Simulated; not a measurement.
The compound is Th2Si3Rh (space group Imm2, No. 44), taken as the geometry relaxed at fixed volume with the program, DFT PBE, scalar-relativistic, plane waves, PAW.

```cif
data_structure
_symmetry_space_group_name_H-M 'P 1'
_symmetry_Int_Tables_number 1
_cell_length_a 4.0792
_cell_length_b 4.2447
_cell_length_c 14.2699
_cell_angle_alpha 90.000
_cell_angle_beta 90.000
_cell_angle_gamma 90.000
_cell_volume 247.08
loop_
_atom_site_label
_atom_site_type_symbol
_atom_site_fract_x
_atom_site_fract_y
_atom_site_fract_z
_atom_site_occupancy
Rh1 Rh 0.00000 0.50000 0.33538 1
Si1 Si 0.00000 0.00000 0.41544 1
Si2 Si 0.00000 0.50000 0.16971 1
Si3 Si 0.50000 0.50000 0.08211 1
Th1 Th 0.50000 0.00000 0.24733 1
Th2 Th 0.00000 0.00000 0.00002 1
Rh2 Rh 0.50000 0.00000 0.83538 1
Si4 Si 0.50000 0.50000 0.91544 1
Si5 Si 0.50000 0.00000 0.66971 1
Si6 Si 0.00000 0.00000 0.58211 1
Th3 Th 0.00000 0.50000 0.74733 1
Th4 Th 0.50000 0.50000 0.50002 1
```

Bonds are taken as Rh–Si below 2.7 Å and Si–Si below 2.7 Å; Th is left out of the net, as the electropositive filling of the structure; no other contact counts. Atoms with one bond or none are removed and atoms with two bonds are replaced by edges, until no such atom is left.

Derive the underlying net.

The result is a uninodal 3-connected, three-periodic net: Rh and Si are 3-connected nodes. It is the ths net, known from the silicon net of alpha-ThSi2. It is a single net, without interpenetration.

```
     node  links  point symbol  coordination sequence
Rh and Si      3          10^3        3 6 12 24 38 56
```

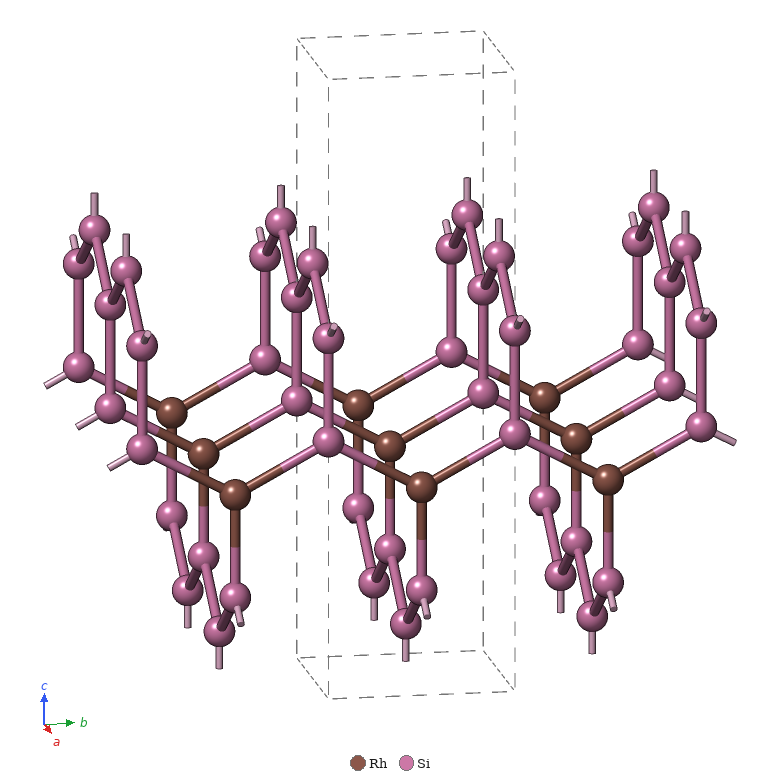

Nodes are coloured by element. Short stubs are edges that leave the cut-out.

Timing: the PBE fixed-volume relaxation behind this (6 atoms in its input) took 31 s (wall time) on 8 threads of Arm Neoverse V1. Launch command: `dft run input.yaml --threads 8 --pin off --max-ram 12288MiB --backend cpu --events-out ev --progress --plain --runs-dir out`. The host was shared, so the time is rough. The program was a development build.
